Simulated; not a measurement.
Geometry relaxation, with input and output: Ga25N23 (charge −2) (part 3 of 3)

Ga25N23 (defect cell, 48 atoms in the cell, total charge −2); DFT PBE, scalar-relativistic, plane waves, PAW, no spin polarisation; cutoff 420 eV, 2×2×2 k-mesh, Gaussian smearing of 0.01 eV. The structure derives from a Materials Project entry. It belongs to a series of runs on one base structure; here: Ga on a N site (b), charge -2, atoms relaxed at the host's cell.

### Output, continued
```
  k-point 3: bands = ["-5.9385", "-5.8585", "-5.8176", "-5.8176", "-5.8068", "-5.7513", "-5.7513", "-5.6025", "-5.5209", "-5.5086", ... 59 levels left out ..., "-3.8943", "-3.8943", "-3.8860", "-3.8854", "-3.8854", "-3.8634", "-3.8634", "-3.8603", "-3.8553", "-3.8553", "-3.8490", "-3.8428", "-3.8414", "-3.8414", "-3.8413", "-3.8259", "-3.8259", "-3.8180", "-3.8180", "-3.8096", "-3.7984", "-3.7953", "-3.7925", "-3.7925", "-3.7828", "-3.7828", "-3.7789", "-3.7684", "-3.7361",
      "-3.7361", "-3.7147", "-3.7147", "-3.6915", "-3.6612", "-3.6612", "-3.6389", "-3.6389", "-3.6274", "-3.5322", "-3.4935", "-3.4935", "-3.4842", "-3.4598", "-3.4598", "-3.3769", "-3.3769", "-3.3524", "-3.3175", "-3.3175", "-3.2869", "-3.2869", "-3.2862", "-3.2669", "-3.2584", "-3.2584", "-3.2194", "-3.2194", "-3.2137", "-2.9851", "-2.4358", "-2.3934", "-2.3934", "-2.3422", "-2.3422", "-2.2815", "-2.2208", "-2.2208", "-2.1743", "-2.1549",
      "-2.1549", "-2.0915", "-2.0616", "-2.0616", "-1.9699", "-1.9699", "-1.9420", "-1.8738", "-1.8527", "-1.8527", "2.7057", "2.8922", "2.8922", "2.9097", "2.9458", "3.0326", "3.0326", "3.5716", "3.5716", "3.5891", "3.7106", "3.7106", "3.8155", "4.0999", "4.0999", "4.2417", "4.3981", "4.5118", "4.5118", "5.5115", "5.6053", "5.6053", "5.6087", "5.6394", "5.6394", "5.6785", "5.6885", "5.6885", "5.8830", "6.0472",
      "6.0482", "6.0482", "6.5463", "6.5463", "6.7030", "6.8390", "6.9000", "6.9193", "6.9193", "7.1372", "7.1372", "7.1449", "7.1710", "7.1710", "7.3123", "7.5043", "7.5043", "7.5675", "7.5675", "7.5913", "7.6528", "7.6631", "7.6631", "7.9046", "7.9046", "7.9495", "8.0288", "8.1932", "8.3438", "8.3438", "8.4243", "8.5024", "8.5024", "8.6380", "8.6380", "8.6694", "8.8122", "8.8122", "8.9314", "8.9314",
      "11.0730", "11.1541", "11.1541", "13.4046", "13.5426", "13.6369", "13.6369", "13.7160", "13.7260", "13.7260", "14.1012", "14.1846", "14.1846", "14.2478", "14.3561", "14.3561", "14.8962", "14.8962", "15.2904", "15.8941", "15.8941", "15.9669", "16.0632", "16.0632", "16.1682", "16.2413", "16.4710", "16.4710", "16.5199", "16.5543", "16.5543", "16.6925", "16.8007", "16.8007", "16.8181", "16.9675", "16.9675", "17.0186", "17.1212", "17.2232",
      "17.2232", "17.2749", "17.2749", "17.5151", "17.5289", "17.5289", "17.6267", "17.7403", "18.1426", "18.2980", "18.2980"]
--- Relaxed structure (5 steps of the walk, 4 accepted, 0 SCFs on fresh bases) ---
  F+E_penalty+E_count = -103400.03426601 eV   max|allowed force component| = 2.333e-2 eV/Å
  atoms:
    - { symbol: Ga, position: [0.3193664444561073, 0.6526997777894404, 0.4860331111227737] }
    - { symbol: Ga, position: [0.6633878920826669, 0.500640681195698, 0.3327542054390074] }
    - { symbol: Ga, position: [1.009820014192313, 0.8365838688121997, 0.6659578602901194] }
    - { symbol: Ga, position: [0.1673073478623649, 0.499420872105674, 0.8300545587493335] }
    - { symbol: Ga, position: [0.5032505354788664, 0.832624526956786, 0.17648668085897973] }
    - { symbol: Ga, position: [0.16608753877234078, 0.9967212254160001, 0.3339740145290314] }
    - { symbol: Ga, position: [0.4992911936234529, 0.3431533475256464, 0.6699172021455332] }
    - { symbol: Ga, position: [0.837528156441078, 0.6653407573112498, 1.0001102011996106] }
    - { symbol: Ga, position: [0.8334435345329438, 0.1708614897744109, 0.4986740906445831] }
    - { symbol: Ga, position: [0.3320074239779165, 0.16677686786627716, 1.0041948231077444] }
    - { symbol: Ga, position: [0.6596436594110963, 0.9929769927444294, 0.8263103260777627] }
    - { symbol: Ga, position: [0.9987614845532865, 0.33209481788661965, 0.16542815121995302] }
    - { symbol: Ga, position: [0.6931487842303385, 0.838928529877133, 0.4887778547598355] }
    - { symbol: Ga, position: [0.9995489913706382, 0.6639193638190755, 0.3231332629208778] }
    - { symbol: Ga, position: [0.32211118809316885, 1.0264821175636718, 0.6722618632104662] }
    - { symbol: Ga, position: [0.5055951965437995, 0.655444521426502, 0.8598154508970048] }
    - { symbol: Ga, position: [0.8379095944071492, 0.9999367274038882, 0.15762449993523242] }
    - { symbol: Ga, position: [0.49871513314806376, 0.16241613765942406, 0.3402767492507347] }
    - { symbol: Ga, position: [0.8290828043260909, 0.5069434159174013, 0.6653817998147304] }
    - { symbol: Ga, position: [0.17361008258406813, 0.832048466481397, 0.9957494709927575] }
    - { symbol: Ga, position: [0.15646659625421108, 0.33288232470397133, 0.4972526971524087] }
    - { symbol: Ga, position: [0.6666033940705549, 0.324291166601899, 1.0045762610738158] }
    - { symbol: Ga, position: [0.9909578332685658, 0.17124292774048244, 0.8332700607372217] }
    - { symbol: Ga, position: [0.33058603048574203, 0.4897999295875443, 0.16621565803730468] }
    - { symbol: Ga, position: [0.4593878149185611, 0.7927211482518943, 0.6260544815852278] }
    - { symbol: N, position: [0.8014738769888847, 0.6180162070791162, 0.44902157499988793] }
    - { symbol: N, position: [0.11682620441954628, 0.9686975708257645, 0.7997308751866454] }
    - { symbol: N, position: [0.2846828737457828, 0.6156882416665544, 0.9681405436555512] }
    - { symbol: N, position: [0.6353642374924311, 0.966397541853312, 0.2834928710862129] }
    - { symbol: N, position: [0.2823549083332212, 0.1348072103222177, 0.4513495404124493] }
    - { symbol: N, position: [0.6330642085199787, 0.4501595377528795, 0.8020309041590977] }
    - { symbol: N, position: [0.9642613088466142, 0.7925829734161554, 0.119439365430131] }
    - { symbol: N, position: [0.9527726987634646, 0.2975946421799474, 0.6259163067494886] }
    - { symbol: N, position: [0.45924964008282193, 0.28610603209679775, 0.1309279755132807] }
    - { symbol: N, position: [0.7887088489401091, 0.1220421822734421, 0.9553755156067756] }
    - { symbol: N, position: [0.1231847541443136, 0.4565180874776469, 0.2898514208109802] }
    - { symbol: N, position: [0.4570588394312557, 0.6165796589450159, 0.27915259111831464] }
    - { symbol: N, position: [0.792153357277199, 0.45638066676257766, 0.12528506528084643] }
    - { symbol: N, position: [0.11248592445164812, 0.7903921727645888, 0.4499129922783493] }
    - { symbol: N, position: [0.28324632561168267, 0.44581925778498116, 0.6237255060979223] }
    - { symbol: N, position: [0.6329476369649283, 0.7919575869353861, 0.9744768767050378] }
    - { symbol: N, position: [0.29491638470341236, 0.9566700759854628, 0.12685903052801478] }
    - { symbol: N, position: [0.6233367426521297, 0.29352569719468147, 0.4615830513700789] }
    - { symbol: N, position: [0.9601923638613484, 0.6282497180367457, 0.7900034093187964] }
    - { symbol: N, position: [0.9586183986141797, 0.12548669061053225, 0.28971400009591103] }
    - { symbol: N, position: [0.45862425360205306, 0.14114354337170437, 0.7996143036315952] }
    - { symbol: N, position: [0.8078102100383715, 0.966280970298262, 0.6252909202687196] }
    - { symbol: N, position: [0.1230473334292444, 0.29195173194751295, 0.9588200239438658] }
```

### Trajectory as extended XYZ (Å, eV, eV/Å), 2 of the 5 frames kept, from step=1 to step=5
```
48
Lattice="-3.2184 5.5744 5.2432 -3.2184 -5.5744 5.2432 6.4367 0.0000 5.2432" Properties=species:S:1:pos:R:3:forces:R:3 step=1 energy=-103399.89374
Ga    0.0000   -1.8581    7.5952    0.0000   0.0000   0.4400
Ga   -1.6065    0.9049    7.8384    0.0422  -0.1057   0.1592
Ga   -1.6489    0.9701   13.1643   -0.0859  -0.0146   0.1202
Ga    3.1961   -1.8484    7.8384   -0.1127   0.0163   0.1592
Ga   -3.1629   -1.8442    7.9212    0.0303   0.0817   0.1202
Ga   -1.5896   -4.6309    7.8384    0.0704   0.0894   0.1592
Ga    1.5935    0.8741    7.9212    0.0556  -0.0671   0.1202
Ga    1.5978    0.9627   13.1257    0.0040  -0.1187  -0.0076
Ga   -0.0234    3.6896    7.8825    0.1008   0.0628  -0.0076
Ga    4.8624    0.9221    7.8825   -0.1048   0.0559  -0.0076
Ga    0.0000   -1.8581   13.0371    0.0000   0.0000  -0.2407
Ga   -3.2184    3.7163    7.8373    0.0000   0.0000   0.0630
Ga   -1.8033   -0.8017   10.6294    0.6391  -0.3796  -0.4014
Ga   -3.2626    1.8643   10.4074    0.1178  -0.0403  -0.0184
Ga   -0.0132   -3.9481   10.6294    0.0092   0.7432  -0.4014
Ga    1.8165   -0.8246   10.6294   -0.6482  -0.3637  -0.4014
Ga   -4.8876   -0.9069   10.4702    0.0868  -0.0968  -0.1147
Ga    0.0475    1.8672    5.2545    0.1760   0.1125  -0.0766
Ga   -0.0159    1.8124   10.4976    0.0095  -0.2086  -0.0766
Ga    3.1867   -3.6796   10.4976   -0.1854   0.0961  -0.0766
Ga    1.6260   -0.9705    5.1642   -0.0239   0.1221  -0.0184
Ga    3.2676    1.8990   10.4702   -0.1273  -0.0267  -0.1147
Ga    1.6200    4.5822   10.4702    0.0405   0.1236  -0.1147
Ga   -1.5817   -0.8938    5.1642   -0.0938  -0.0818  -0.0184
Ga    0.0000   -1.8581    9.8098    0.0000   0.0000   0.3779
N    -1.6567    0.9914    9.7980   -0.2479   0.4043  -0.0336
N     1.6397   -4.7200    9.8804    0.2286  -0.4027   0.0581
N     3.2961   -1.8482    9.7980    0.4741   0.0126  -0.0336
N    -3.2983   -1.8472    9.8804   -0.4630   0.0034   0.0581
N     1.5789    0.8568    4.5549   -0.2262  -0.4169  -0.0336
N     1.6586    0.9928    9.8804    0.2344   0.3993   0.0581
N    -4.8787    0.9508    9.8366   -0.0087   0.0141   0.0114
N     0.0068    3.6611    9.8366   -0.0079  -0.0146   0.0114
N    -1.5648    0.9625    4.5934    0.0165   0.0005   0.0114
N     3.2184    3.7163    9.8017    0.0000   0.0000   0.0566
N     0.0000   -1.8581    4.5555    0.0000   0.0000  -0.0361
N    -1.6633   -0.8940    7.0875   -0.0722   0.0736  -0.1757
N    -3.2152    1.8665    7.2057    0.0039   0.0363  -0.0083
N    -0.0033   -3.7806    7.0875   -0.0277  -0.0993  -0.1757
N     1.6666   -0.8997    7.0875    0.0998   0.0257  -0.1757
N     1.6745   -0.8953   12.5813    0.1328   0.1121   0.2754
N    -3.2099   -3.6921    7.2270    0.0114  -0.0473  -0.0084
N     0.0167    1.8387    7.2270   -0.0466   0.0138  -0.0084
N    -0.0252    1.8534   12.4702    0.0352   0.0335  -0.0084
N    -1.6180    4.6439    7.2057   -0.0334  -0.0148  -0.0083
N     3.2149    1.7847    7.3381    0.0306  -0.1711   0.2754
N    -1.6710   -0.8894   12.5813   -0.1635   0.0590   0.2754
N     4.8332   -0.9360    7.2057    0.0295  -0.0215  -0.0083
48
Lattice="-3.2184 5.5744 5.2432 -3.2184 -5.5744 5.2432 6.4367 0.0000 5.2432" Properties=species:S:1:pos:R:3:forces:R:3 step=5 energy=-103400.03427
Ga    0.0000   -1.8581    7.6451    0.0000   0.0000  -0.0075
Ga   -1.6044    0.9072    7.8479   -0.0031   0.0016  -0.0056
Ga   -1.6558    0.9657   13.1727    0.0020  -0.0042  -0.0068
Ga    3.1971   -1.8513    7.8479    0.0030   0.0019  -0.0056
Ga   -3.1633   -1.8361    7.9296   -0.0047   0.0004  -0.0068
Ga   -1.5926   -4.6303    7.8479    0.0002  -0.0035  -0.0056
Ga    1.6008    0.8704    7.9296    0.0027   0.0038  -0.0068
Ga    1.6007    0.9598   13.1235    0.0016  -0.0017  -0.0017
Ga   -0.0224    3.6935    7.8804    0.0007   0.0023  -0.0017
Ga    4.8585    0.9211    7.8804   -0.0023  -0.0005  -0.0017
Ga    0.0000   -1.8581   12.9975    0.0000   0.0000  -0.0167
Ga   -3.2184    3.7163    7.8453    0.0000   0.0000   0.0013
Ga   -1.7847   -0.8126   10.5957   -0.0089   0.0051  -0.0100
Ga   -3.2737    1.8709   10.4161   -0.0043   0.0026   0.0072
Ga   -0.0131   -3.9264   10.5957    0.0000  -0.0103  -0.0100
Ga    1.7978   -0.8353   10.5957    0.0089   0.0051  -0.0100
Ga   -4.9003   -0.9032   10.4626   -0.0052   0.0018   0.0016
Ga    0.0625    1.8747    5.2506    0.0011   0.0018   0.0031
Ga   -0.0169    1.7957   10.4937    0.0010  -0.0018   0.0031
Ga    3.1728   -3.6704   10.4937   -0.0021   0.0000   0.0031
Ga    1.6258   -0.9834    5.1729   -0.0001  -0.0051   0.0072
Ga    3.2771    1.9082   10.4626    0.0042   0.0036   0.0016
Ga    1.6232    4.5694   10.4626    0.0010  -0.0055   0.0016
Ga   -1.5704   -0.8875    5.1729    0.0045   0.0024   0.0072
Ga    0.0000   -1.8581    9.8475    0.0000   0.0000   0.0233
N    -1.6782    1.0227    9.7969    0.0055  -0.0093   0.0022
N     1.6540   -4.7487    9.8847   -0.0050   0.0113   0.0016
N     3.3339   -1.8452    9.7969   -0.0108  -0.0001   0.0022
N    -3.3303   -1.8453    9.8847    0.0123  -0.0014   0.0016
N     1.5626    0.8225    4.5538    0.0053   0.0094   0.0022
N     1.6763    1.0196    9.8847   -0.0073  -0.0100   0.0016
N    -4.8854    0.9570    9.8377    0.0030  -0.0012   0.0005
N     0.0047    3.6522    9.8377   -0.0005   0.0032   0.0005
N    -1.5561    0.9652    4.5945   -0.0025  -0.0020   0.0005
N     3.2184    3.7163    9.7844    0.0000   0.0000   0.0054
N     0.0000   -1.8581    4.5592    0.0000   0.0000  -0.0054
N    -1.6585   -0.8892    7.0929    0.0027  -0.0013  -0.0016
N    -3.2118    1.8717    7.2032    0.0014  -0.0014  -0.0003
N    -0.0098   -3.7789    7.0929   -0.0003   0.0030  -0.0016
N     1.6684   -0.9062    7.0929   -0.0025  -0.0017  -0.0016
N     1.6866   -0.8864   12.5804    0.0031   0.0013   0.0075
N    -3.2115   -3.6889    7.2274    0.0017   0.0017   0.0019
N     0.0203    1.8385    7.2274    0.0006  -0.0023   0.0019
N    -0.0271    1.8504   12.4706   -0.0023   0.0006   0.0019
N    -1.6242    4.6442    7.2032    0.0005   0.0019  -0.0003
N     3.2166    1.7698    7.3372   -0.0005  -0.0033   0.0075
N    -1.6848   -0.8834   12.5804   -0.0026   0.0020   0.0075
N     4.8361   -0.9415    7.2032   -0.0019  -0.0005  -0.0003
```

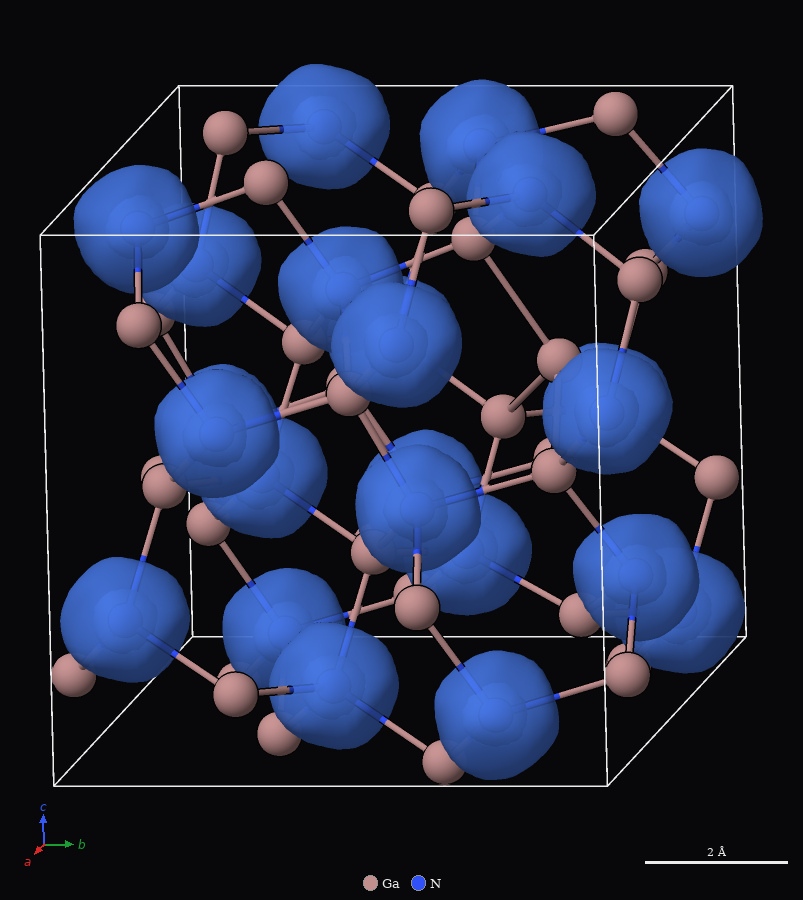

Isosurface of the electron localisation function at 0.7 (blue), seen slightly off an axis. Core shells and regions of very low density are left out. Sticks mark near contacts. The outline is the calculation cell. Values along the shortest contacts: Ga–N (1.91 Å): the ELF is about 0.50 at the midpoint. Ga–Ga (2.20 Å): the ELF is about 0.55 at the midpoint. Core electrons are frozen (PAW), so the fields are smoothed inside the atomic spheres.

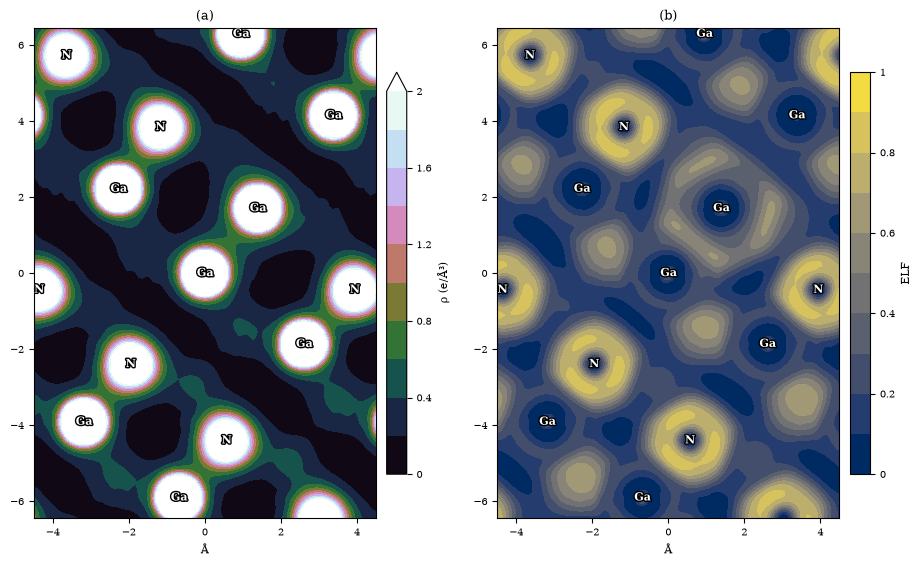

(a) valence charge density (pseudo); (b) ELF on the (101̄) plane of the calculation cell. The plane passes through Ga and N nuclei. Ga–Ga (2.20 Å): ρ is about 0.62 e/Å³ halfway; the ELF is about 0.55 at the midpoint. Ga–N (1.95 Å): the density is about 0.74 e/Å³ at the midpoint; the ELF is about 0.50 at the midpoint. Away from the nuclei the density in this plane falls to 0.06 e/Å³ at its lowest.

### Key numbers

```csv
quantity,value
outcome,converged
electrons treated,442
free energy,−103400.0343 eV
Fermi energy,11.322 eV
gap on the k-point mesh,0.18 eV
final volume,564.39 Å³
largest force (length of the vector) at the end,0.023 eV/Å
wall time,1.7 min (CPU time 6.8 min)
peak memory,2.9 GiB
```

Hardware used: 4 threads of Arm Neoverse V1. The machine was shared with other jobs. The program was a development build.
